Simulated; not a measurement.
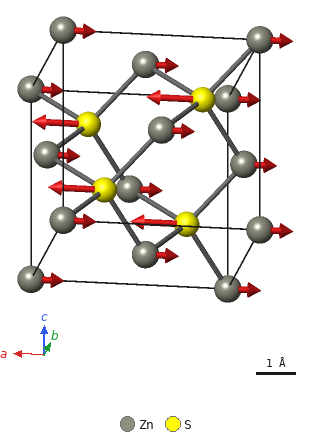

The lowest optical mode of crystalline ZnS relaxed at 16 GPa, space group F-43m (No. 216), at the zone centre. The red arrows are the displacements of the atoms (eigenvector over the root of the mass), of arbitrary overall length and sign. The picture is a ball-and-stick view of the conventional cell (4 times the calculation's cell), seen from a free direction. Lengths and directions refer to the drawn axes.

These are results of DFT PBE, scalar-relativistic, plane waves, PAW, not measurements. (plane-wave cutoff 420 eV; k-point mesh 10 × 10 × 10; occupations fixed; target pressure 16 GPa; no spin polarisation)

Frequencies are those without the non-analytic (LO–TO) term.

Is the structure stable against all modes at this point?

Answer. Yes: this softest mode has a real frequency, and so have all others here. That speaks for this wave vector alone: the rest of the zone isn't judged here. This is the T₂ mode (triply degenerate; one member of the set is drawn) at 341 cm⁻¹, the only optical level, infrared- and Raman-active by symmetry. The S sublattice moves against the Zn sublattice, along a; the kinetic energy is shared as S 67 %, Zn 33 %. Its infrared intensity is 10 (D/Å)²/amu for the set. The value is the transverse one; the longitudinal partner lies at 390 cm⁻¹.

The PBE phonon run behind this took 2.2 min of wall time on one thread of Arm Neoverse N1, with a peak memory of 0.58 GiB. The command was `dft run input.yaml --threads 1 --pin off --max-ram 3072MiB --backend cpu --events-out ev --progress --plain --runs-dir out`. The host was shared with other jobs. The program was a development build.
